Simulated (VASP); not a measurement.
## Energy of TiRh along an even scaling of the cell

System: TiRh (P4/mmm, 2 atoms in the cell).
Method: Kohn-Sham DFT of a periodic cell, PBE, VASP PAW PBE potentials, recommended, no spin polarisation (VASP 6.6.1).

The 7 runs differ only in the geometry, by an even scaling of the cell at fixed fractional positions. The structure derives from an entry of the Crystallography Open Database.

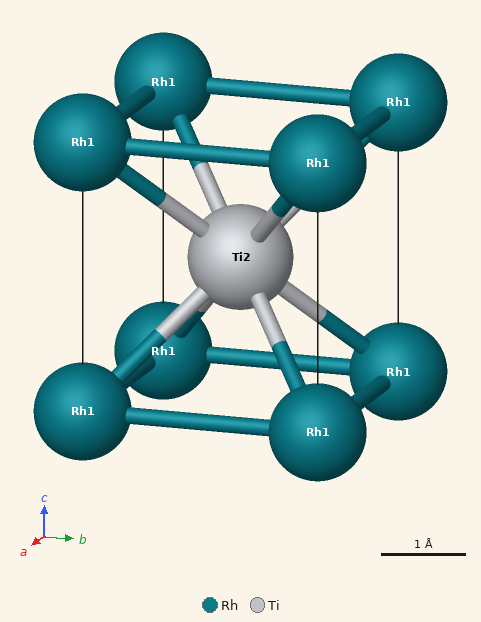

Figure 1. The structure of run 4 (ball-and-stick view of the cell of the calculation, seen slightly off an axis; atoms are numbered from 1 in the order of the input).

**INCAR of run 4**
```
SYSTEM = TiRh
  ALGO = Normal
  EDIFF = 1E-7
  ENCUT = 520
  GGA = PE
  ISIF = 2
  ISMEAR = -1
  LASPH = .True.
  LCHARG = .False.
  LREAL = .False.
  LWAVE = .False.
  NBANDS = 20
  NELM = 60
  PREC = Accurate
  SIGMA = 0.05
```

**KPOINTS of run 4**
```
k-points
0
Gamma
  9 9 8
  0 0 0
```

**POSCAR of run 4**
```
TiRh
1.0
    2.9880000000      0.0000000000      0.0000000000
    0.0000000000      2.9880000000      0.0000000000
    0.0000000000      0.0000000000      3.3500000000
Rh Ti
1 1
Direct
    0.0000000000      0.0000000000      0.0000000000
    0.5000000000      0.5000000000      0.5000000000
```

Command:
```bash
cat potpaw_PBE.64/Rh_pv/POTCAR potpaw_PBE.64/Ti_sv/POTCAR > POTCAR
mpirun -np 1 vasp_std > vasp.out
```

Run 5 has the same physical settings and fractional positions; its lattice vectors (Å) are:
```
   3.007789    0.000000    0.000000
   0.000000    3.007789    0.000000
   0.000000    0.000000    3.372186
```

**Results, with one run withheld**

| run | volume per atom (Å³) | free energy per atom, from the lowest run given (meV) | pressure (GPa) |
| --- | --- | --- | --- |
| 1 | 14.057 | 39.17 | 14.05 |
| 2 | 14.356 | 17.54 | 9.04 |
| 3 | 14.656 | 4.78 | 4.53 |
| 4 | 14.955 | 0.00 | 0.49 |
| 5 | 15.254 | ? | ? |
| 6 | 15.553 | 11.14 | −6.38 |
| 7 | 15.852 | 25.68 | −9.30 |

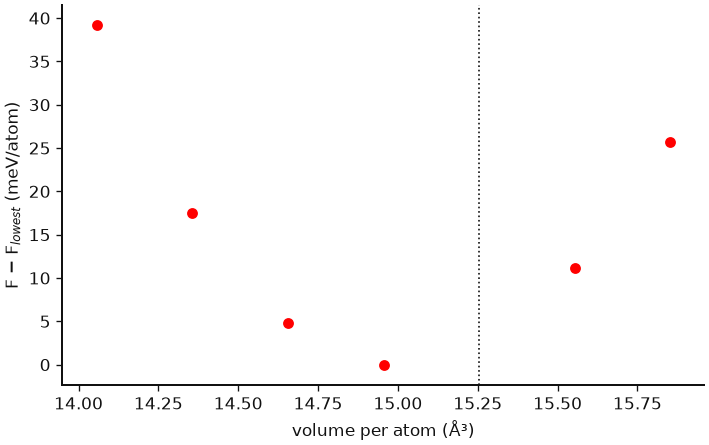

Figure 2. Free energy per atom of the runs given; the dotted line marks run 5.

Estimate the energy of run 5 from the others.

A cubic polynomial in V^(−2/3) (the Birch–Murnaghan form), fitted to the 6 runs given, misses them by at most 0.01 meV per atom. With x = V^(−2/3) − 0.16528 Å⁻², it reads F = 0.47413 + 1278.7 x + 7.3715e+05 x² + 8.997e+05 x³ (meV per atom). At run 5 it gives 2.37 meV per atom, and the run itself gives 2.36. The slope of the fit gives a pressure −dF/dV of −3.05 GPa there, and the run prints −3.13 GPa. The two needn't agree exactly: the fit is approximate, and the printed stress carries an error of its own. The fit has its minimum at 15.000 Å³ per atom, where V d²F/dV² gives 189 GPa. Cell shape and fractional positions are held, so this is the stiffness under even scaling; the relaxed bulk modulus wasn't computed.

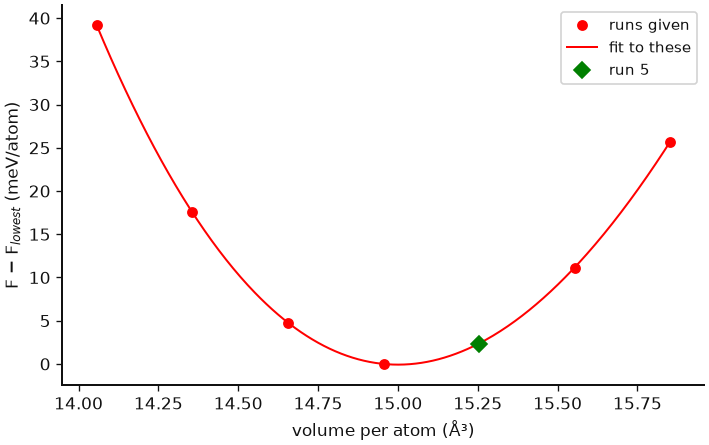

Figure 3. The fit and the withheld run.

**OSZICAR and lines of OUTCAR (run 5)**
```
N       E                     dE             d eps       ncg     rms          rms(c)
DAV:   1     0.306274232721E+03    0.30627E+03   -0.14973E+04  3008   0.159E+03
DAV:   2     0.908235010180E+00   -0.30537E+03   -0.29678E+03  3132   0.477E+02
DAV:   3    -0.181076747463E+02   -0.19016E+02   -0.18655E+02  4920   0.111E+02
DAV:   4    -0.188010617586E+02   -0.69339E+00   -0.69066E+00  3560   0.166E+01
DAV:   5    -0.188251158940E+02   -0.24054E-01   -0.24051E-01  3900   0.254E+00    0.116E+01
DAV:   6    -0.178910721876E+02    0.93404E+00   -0.14375E+01  3112   0.314E+01    0.121E+01
DAV:   7    -0.168489324193E+02    0.10421E+01   -0.14183E+01  3420   0.244E+01    0.406E+00
DAV:   8    -0.165666765448E+02    0.28226E+00   -0.98547E-01  3404   0.812E+00    0.120E+00
DAV:   9    -0.165757190941E+02   -0.90425E-02   -0.67343E-02  3644   0.175E+00    0.735E-01
DAV:  10    -0.165722270149E+02    0.34921E-02   -0.24922E-02  3416   0.130E+00    0.134E-01
DAV:  11    -0.165724763640E+02   -0.24935E-03   -0.60831E-04  3396   0.248E-01    0.105E-01
DAV:  12    -0.165722843788E+02    0.19199E-03   -0.55623E-04  3520   0.139E-01    0.245E-02
DAV:  13    -0.165722840409E+02    0.33790E-06   -0.19783E-05  3328   0.352E-02    0.707E-03
DAV:  14    -0.165722842387E+02   -0.19777E-06   -0.35937E-06  3348   0.159E-02    0.332E-03
DAV:  15    -0.165722841427E+02    0.96001E-07   -0.63117E-07  2932   0.639E-03
   1 F= -.16572284E+02 E0= -.16561604E+02  d E =-.213607E-01
[... from OUTCAR:]
  free energy    TOTEN  =       -16.57228414 eV
  energy without entropy =      -16.55092343  energy(sigma->0) =      -16.56160379
 E-fermi :  10.4254     XC(G=0): -12.7511     alpha+bet :-17.6741
  free  energy   TOTEN  =       -16.5722841427 eV
  energy  without entropy=      -16.5509234291  energy(sigma->0) =      -16.56160379
```

Wall time of the runs with 2 atoms in the input: PBE single point, 25 s; PBE equation of state (6 runs), 22 to 34 s each. They ran on one MPI rank of Intel Xeon Platinum 8488C (Sapphire Rapids). The times give a sense of scale, and aren't a controlled comparison. The hosts were shared with other jobs, which can slow a run.
